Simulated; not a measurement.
Input

```
crystal:
  lattice:
    - [6.1402367086, -1.5237836756, 0.0]
    - [6.1402367086, 1.5237836756, 0.0]
    - [-1.3841308865, 0.0, 5.6503488592]
  atoms:
    - { symbol: Ga, position: [0.3411617, 0.3411617, 0.68526966] }
    - { symbol: Ga, position: [0.6588383, 0.6588383, 0.31473034] }
    - { symbol: Ga, position: [0.9095256, 0.9095256, 0.205214] }
    - { symbol: Ga, position: [0.0904744, 0.0904744, 0.794786] }
    - { symbol: O, position: [0.50353087, 0.50353087, 0.74333591] }
    - { symbol: O, position: [0.49646913, 0.49646913, 0.25666409] }
    - { symbol: O, position: [0.82662894, 0.82662894, 0.43676984] }
    - { symbol: O, position: [0.17337106, 0.17337106, 0.56323016] }
    - { symbol: O, position: [0.16450498, 0.16450498, 0.10915408] }
    - { symbol: O, position: [0.83549502, 0.83549502, 0.89084592] }
basis:
  ecutwfc: 420
kpoints:
  mp_grid: { grid: [8, 8, 4] }
hamiltonian:
  xc: pbe
scf:
  occupations: { method: gaussian, width: 0.02 }
output:
  forces: true
  stress: true
  eigenvalues: true
  write_density: true
  write_potential: true
  elf: true
  volumetric_format: npy
relax:
  adjacent_minimum: "off"
  f_tol: 0.005
  max_steps: 80
  cell: { stress_tol: 0.05 }
```

Launched as:

```sh
dft run input.yaml --threads 8 --pin off --max-ram 16384MiB --backend cpu --events-out ev --progress --plain --runs-dir out
```

Below, planes, directions and counts refer to the conventional cell (a = 12.45 Å, b = 3.08 Å, c = 5.88 Å, α = 90.00°, β = 103.70°, γ = 90.00°).

The fields are those of the relaxed geometry.

Space group C2/m; a cell that goes back to a database of computed crystals (as listed there, or changed since), not necessarily the ambient phase.

Method: DFT PBE, scalar-relativistic, plane waves, PAW.

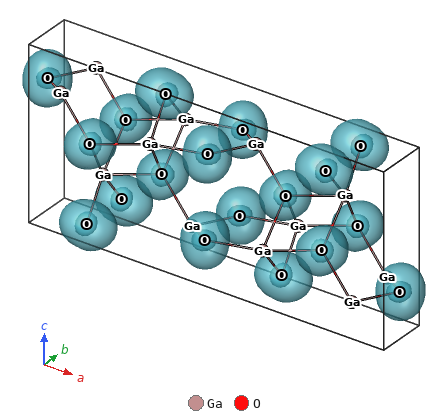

Ga2O3. Isosurface of the electron localisation function at 0.7 (cyan), seen slightly off an axis. Only the valence region is drawn (cores and ρ < 0.01 e/Å³ removed). Sticks mark near contacts.

In a PAW calculation such maps are meaningful between the atoms, not at the nuclei.

Q: What do the ELF domains correspond to?

A: The ELF exceeds this value in twelve regions wrapped around O (the valence shell of each), counted in one cell of 20 atoms. Any copies at cell faces, edges or corners count once.

Values along some short contacts:
Ga–O (1.86 Å): the ELF peaks at about 0.80 in the valence shell of O, 0.6 Å from its nucleus, and is about 0.40 at the midpoint. Ga–O (1.97 Å): the ELF peaks at about 0.85 in the valence shell of O, 0.6 Å from its nucleus, and is about 0.35 at the midpoint.

Q: Does the calculation give a band gap?

A: It is gapped, with a Kohn–Sham gap of 2.0 eV at the computed k-points, an upper bound to the gap of this method.

The PBE cell relaxation behind this (10 atoms in its input) took 33 s (wall time) on 8 threads of Arm Neoverse V2, with a peak memory of 0.81 GiB. The host was shared, and the program was a development build.
